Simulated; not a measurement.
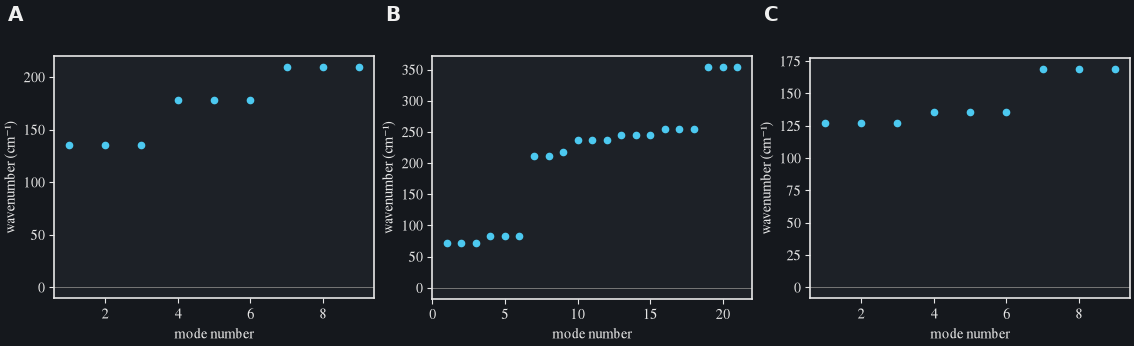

Each panel shows the zone-centre optical phonon frequencies (the three acoustic modes are left out) for one of these solids: AlGa₃As₄, P-43m (No. 215), 22.7 Å³/atom; HfIr₃, Pm-3m (No. 221), 15.4 Å³/atom; HfRh₃, Pm-3m (No. 221), 14.8 Å³/atom.

Computed with an electronic-structure code: harmonic phonon frequencies at the zone centre with atoms at rest in the given cell, without the long-range term of polar modes, the three translations left out, imaginary frequencies are negative; plane waves with PAW datasets, Γ-centred k mesh. Level: PBEsol, no spin polarisation.

Q: Which panel belongs to which solid?

A: A is HfRh₃ (modes from 134.9 to 209.6 cm⁻¹); B is AlGa₃As₄ (modes from 71.8 to 354.2 cm⁻¹); C is HfIr₃ (modes from 126.9 to 169.2 cm⁻¹).

For AlGa₃As₄, limits of the calculation: response not fully shown to be converged on the k mesh.

For HfIr₃, limits of the calculation: metal sensitive to the k mesh.

For HfRh₃, limits of the calculation: metal sensitive to the k mesh.

Timing: 3 timed runs behind this (PBEsol phonon) took 5.3 to 15 min of wall time each, on 1 to 4 threads of Arm Neoverse V1 or Arm Neoverse V2. The hosts were shared, so the times are rough. The program was a development build.
